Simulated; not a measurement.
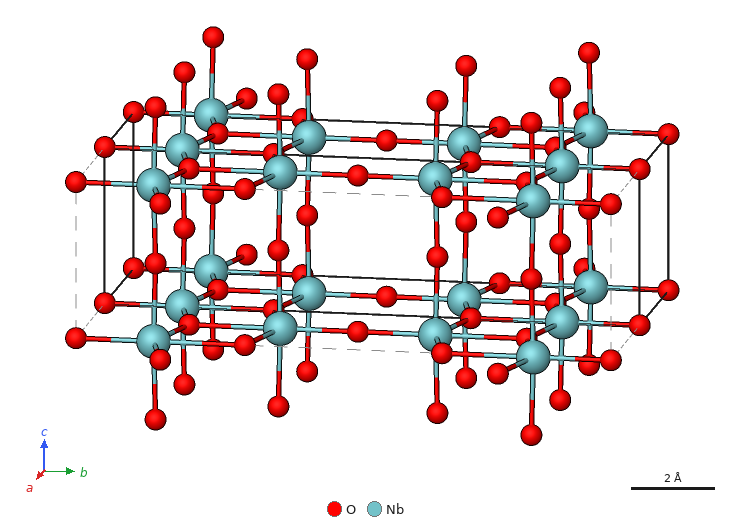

Crystal structure, ball-and-stick style, seen slightly off an axis. The drawn cell (a repeat of the simulation cell) (solid box) is repeated to 2×1×1 cells. Some neighbours outside the box are added.

- The solid is Nb2O5.
- Within 0.01 Å the space group is Cmmm (No. 65), base-centred orthorhombic.
- One cell contains 4 Nb, 10 O, 14 atoms in all.
- The neighbours of Nb are six O at about 1.9 to 2.2 Å. Some metal-metal contacts may not be counted.
- The bonds build a three-dimensional framework.

Starting structure: a structure listed in the Materials Project, with elements exchanged, so it need not be a known form of the compound. Atoms and cell were optimised with DFT PBE, scalar-relativistic, plane waves, PAW.

The PBE cell relaxation behind this (7 atoms in its input) took 2.8 min of wall time on 2 threads of Intel Xeon at 2.5 GHz (Skylake/Cascade Lake), with a peak memory of 0.57 GiB. The host was shared with other jobs. The program was a development build.
